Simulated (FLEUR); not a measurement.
## Energy of BP along an even scaling of the cell

System: BP (F-43m, 2 atoms in the cell).
Method: Kohn-Sham DFT of a periodic cell, PBE, all-electron, no spin polarisation (FLEUR MaX-R8.1 (later development tree)).

The 7 runs differ only in the geometry, by an even scaling of the cell at fixed fractional positions. The structure derives from an entry of the Crystallography Open Database.

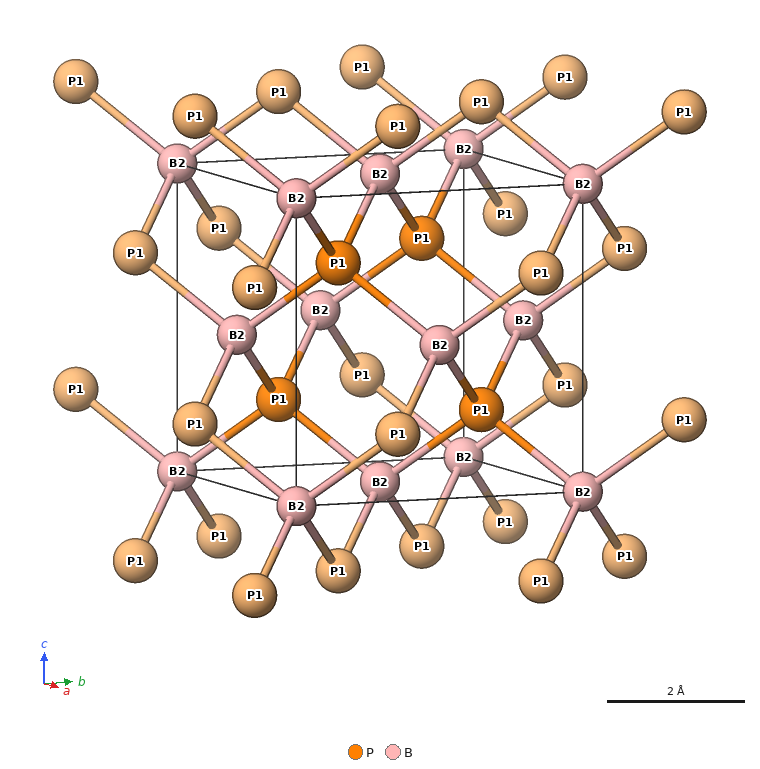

Figure 1. The structure of run 4 (ball-and-stick view of the cell 4 times as large as that of the calculation, set on its symmetry axes, seen slightly off an axis; neighbours outside the cell are drawn fainter; atoms are numbered from 1 in the order of the input).

**Input of run 4**
```
<?xml version="1.0" encoding="UTF-8" standalone="no"?>
<fleurInput fleurInputVersion="0.39">
   <comment>
      BP                                                                                                  
   </comment>
   <calculationSetup>
      <cutoffs Kmax="4.64" Gmax="14.4" GmaxXC="14.4" numbands="0"/>
      <scfLoop itmax="60" minDistance="0.00001" maxIterBroyd="15" imix="Anderson" alpha="0.05" precondParam="0.0" spinf="2.0" sdNocoIR="T"/>
      <coreElectrons ctail="T" frcor="F" kcrel="0" coretail_lmax="0"/>
      <xcFunctional name="pbe" relativisticCorrections="F"/>
      <magnetism jspins="1"/>
      <soc l_soc="F" theta="0.0" phi="0.0" spav="F"/>
      <expertModes spex="0" secvar="F"/>
      <geometryOptimization l_f="T" forcealpha="1.0" forcemix="BFGS" epsdisp="0.0005" epsforce="0.0002"/>
      <ldaU l_linMix="F" mixParam="0.05" spinf="1.0"/>
   </calculationSetup>
   <cell>
      <bzIntegration valenceElectrons="14.0" mode="hist" fermiSmearingEnergy="0.00183747">
         <kPointListSelection listName="default-1"/>
         <!-- k-points included here -->
         <xi:include xmlns:xi="http://www.w3.org/2001/XInclude" href="kpts.xml"> </xi:include>
      </bzIntegration>
      <!-- symmetry operations included here -->
      <xi:include xmlns:xi="http://www.w3.org/2001/XInclude" href="sym.xml"> </xi:include>
      <bulkLattice scale="1.0">
         <bravaisMatrix>
            <row-1>    0.0000000000000000     4.2877885767174000     4.2877885767174000</row-1>
            <row-2>    4.2877885767174000     0.0000000000000000     4.2877885767174000</row-2>
            <row-3>    4.2877885767174000     4.2877885767174000     0.0000000000000000</row-3>
         </bravaisMatrix>
      </bulkLattice>
   </cell>
   <atomSpecies>
      <species name="Phosphorous (P)" element="P" atomicNumber="15">
         <mtSphere radius="1.79" gridPoints="609" logIncrement="0.019"/>
         <atomicCutoffs lmax="8" lnonsphr="6"/>
         <electronConfig flipSpins="F">
            <coreConfig>(1s1/2) (2s1/2)</coreConfig>
            <valenceConfig>(2p1/2) (2p3/2) (3s1/2) (3p1/2) (3p3/2)</valenceConfig>
            <stateOccupation state="(3p1/2)" spinUp="0.500000" spinDown="0.500000"/>
            <stateOccupation state="(3p3/2)" spinUp="1.000000" spinDown="1.000000"/>
         </electronConfig>
         <energyParameters s="3" p="3" d="3" f="4"/>
         <lo type="SCLO" l="1" n="2" eDeriv="0"/>
         <lo type="SCLO" l="0" n="3" eDeriv="2"/>
         <lo type="SCLO" l="2" n="3" eDeriv="2"/>
         <lo type="SCLO" l="3" n="4" eDeriv="2"/>
      </species>
      <species name="Boron (B)" element="B" atomicNumber="5">
         <mtSphere radius="1.55" gridPoints="529" logIncrement="0.019"/>
         <atomicCutoffs lmax="8" lnonsphr="6"/>
         <electronConfig flipSpins="F">
            <coreConfig>(1s1/2)</coreConfig>
            <valenceConfig>(2s1/2) (2p1/2) (2p3/2)</valenceConfig>
            <stateOccupation state="(2p1/2)" spinUp="0.166667" spinDown="0.166667"/>
            <stateOccupation state="(2p3/2)" spinUp="0.333333" spinDown="0.333333"/>
         </electronConfig>
         <energyParameters s="2" p="2" d="3" f="4"/>
         <lo type="SCLO" l="0" n="2" eDeriv="2"/>
         <lo type="SCLO" l="1" n="2" eDeriv="2"/>
         <lo type="SCLO" l="2" n="3" eDeriv="2"/>
      </species>
   </atomSpecies>
   <atomGroups>
      <atomGroup species="Phosphorous (P)">
         <relPos label="                   1">-1.000/4.000 -1.000/4.000 -1.000/4.000</relPos>
         <force calculate="T" relaxXYZ="TTT"/>
      </atomGroup>
      <atomGroup species="Boron (B)">
         <relPos label="                   2">.0000000000 .0000000000 .0000000000</relPos>
         <force calculate="T" relaxXYZ="TTT"/>
      </atomGroup>
   </atomGroups>
   <output dos="F" band="F" slice="F">
      <checks vchk="F" cdinf="F"/>
      <bandDOS minEnergy="-.5*Htr" maxEnergy="0.5*Htr" sigma="0.015" storeEVData="T"/>
      <vacuumDOS vacdos="F" integ="F" star="F" nstars="0" locx1="0.0" locy1="0.0" locx2="0.0" locy2="0.0" nstm="0" tworkf="0.0"/>
      <unfoldingBand unfoldBand="F" supercellX="1" supercellY="1" supercellZ="1"/>
      <plotting iplot="0" polar="F">
         <plot TwoD="T" vec1="  1.0  0.0  0.0" vec2="  0.0  1.0  0.0" vec3="  0.0  0.0  1.0" zero="  0.0  0.0  0.0" file="plot"/>
      </plotting>
      <chargeDensitySlicing numkpt="0" minEigenval="0.0" maxEigenval="0.0" nnne="0" pallst="F"/>
      <specialOutput eonly="F"/>
      <moessbauerParams electricFieldGradient="T" isomerShift="T" coreHyperfine="T" valenceHyperfine="T"/>
      <magneticCircularDichroism mcd="F" energyLo="-10.0" energyUp="0.0"/>
   </output>
  <!-- We include the file relax.xml here to enable relaxations (see documentation) -->
  <xi:include xmlns:xi="http://www.w3.org/2001/XInclude" href="relax.xml"> <xi:fallback/> </xi:include>
</fleurInput>
```

Command:
```bash
inpgen -f crystal.txt -profile fastHighL; fleur_MPI
```

Lattice vectors (Å) and fractional positions of run 4:
```
   0.000000    2.269000    2.269000
   2.269000    0.000000    2.269000
   2.269000    2.269000    0.000000
P   0.750000  0.750000  0.750000
B   0.000000  0.000000  0.000000
```

Run 3 has the same physical settings and fractional positions; its lattice vectors (Å) are:
```
   0.000000    2.253771    2.253771
   2.253771    0.000000    2.253771
   2.253771    2.253771    0.000000
```

**Results, with one run withheld**

| run | volume per atom (Å³) | free energy per atom, from the lowest run given (meV) | gap on the mesh (eV) |
| --- | --- | --- | --- |
| 1 | 10.981 | 28.98 | 1.16 |
| 2 | 11.214 | 13.60 | 1.19 |
| 3 | 11.448 | ? | ? |
| 4 | 11.682 | 0.00 | 1.25 |
| 5 | 11.915 | 0.74 | 1.27 |
| 6 | 12.149 | 5.81 | 1.30 |
| 7 | 12.383 | 14.99 | 1.32 |

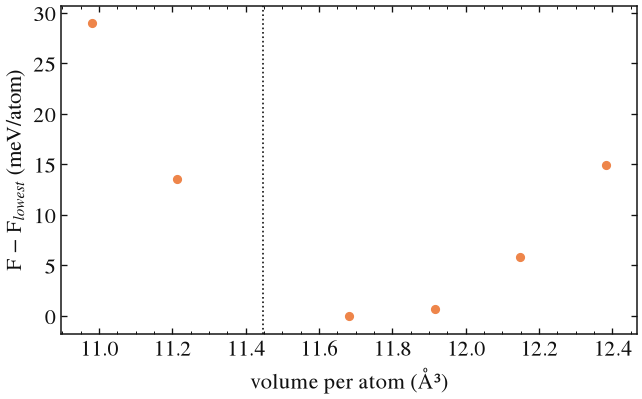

Figure 2. Free energy per atom of the runs given; the dotted line marks run 3.

What should run 3 give?

A cubic polynomial in V^(−2/3) (the Birch–Murnaghan form), fitted to the 6 runs given, misses them by at most 0.04 meV per atom. With x = V^(−2/3) − 0.19400 Å⁻², it reads F = −0.13492 + 455.63 x + 3.5735e+05 x² − 32320 x³ (meV per atom). At run 3 it gives 4.12 meV per atom, and the run itself gives 4.13. The fit has its minimum at 11.761 Å³ per atom, where V d²F/dV² gives 162 GPa: the bulk modulus at this level, since symmetry fixes the shape and the positions. The gap on the mesh goes, without turning, from 1.16 eV in run 1 to 1.32 eV in run 7; run 3 has 1.22 eV. These are gaps of this functional on this mesh, which can miss the band edges; they aren't the measured gap.

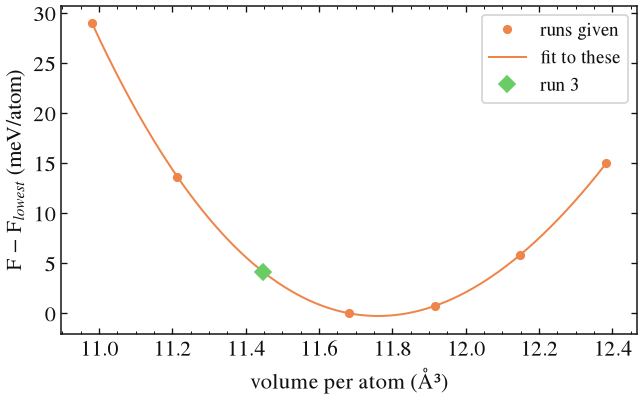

Figure 3. The fit and the withheld run.

**End of the output (run 3)**
```
[...]

 Iteration:     6   Distance:       0.18036464 me/bohr^3
Nuclear radius smaller than smallest radial mesh point for atom type 2 -- skipping its core isomer shift
Nuclear radius smaller than smallest radial mesh point for atom type 2 -- skipping its isomer shift

 Iteration:     7   Distance:       0.14469321 me/bohr^3
Nuclear radius smaller than smallest radial mesh point for atom type 2 -- skipping its core isomer shift
Nuclear radius smaller than smallest radial mesh point for atom type 2 -- skipping its isomer shift

 Iteration:     8   Distance:       0.01350092 me/bohr^3
Nuclear radius smaller than smallest radial mesh point for atom type 2 -- skipping its core isomer shift
Nuclear radius smaller than smallest radial mesh point for atom type 2 -- skipping its isomer shift

 Iteration:     9   Distance:       0.01318931 me/bohr^3
Nuclear radius smaller than smallest radial mesh point for atom type 2 -- skipping its core isomer shift
Nuclear radius smaller than smallest radial mesh point for atom type 2 -- skipping its isomer shift

 Iteration:    10   Distance:       0.00219456 me/bohr^3
Nuclear radius smaller than smallest radial mesh point for atom type 2 -- skipping its core isomer shift
Nuclear radius smaller than smallest radial mesh point for atom type 2 -- skipping its isomer shift

 Iteration:    11   Distance:       0.00059836 me/bohr^3
Nuclear radius smaller than smallest radial mesh point for atom type 2 -- skipping its core isomer shift
Nuclear radius smaller than smallest radial mesh point for atom type 2 -- skipping its isomer shift

 Iteration:    12   Distance:       0.00012895 me/bohr^3
Nuclear radius smaller than smallest radial mesh point for atom type 2 -- skipping its core isomer shift
Nuclear radius smaller than smallest radial mesh point for atom type 2 -- skipping its isomer shift

 Iteration:    13   Distance:       0.00000783 me/bohr^3

 ********************************************************************
 Run finished successfully
 Stop message:
   all done
 ********************************************************************
```

Wall times with 2 atoms in the input: PBE equation of state (6 runs), 29 to 34 s each; PBE single point, 43 s. They ran on one thread of Arm Neoverse V1. This isn't a like-for-like benchmark. The hosts were shared with other jobs.
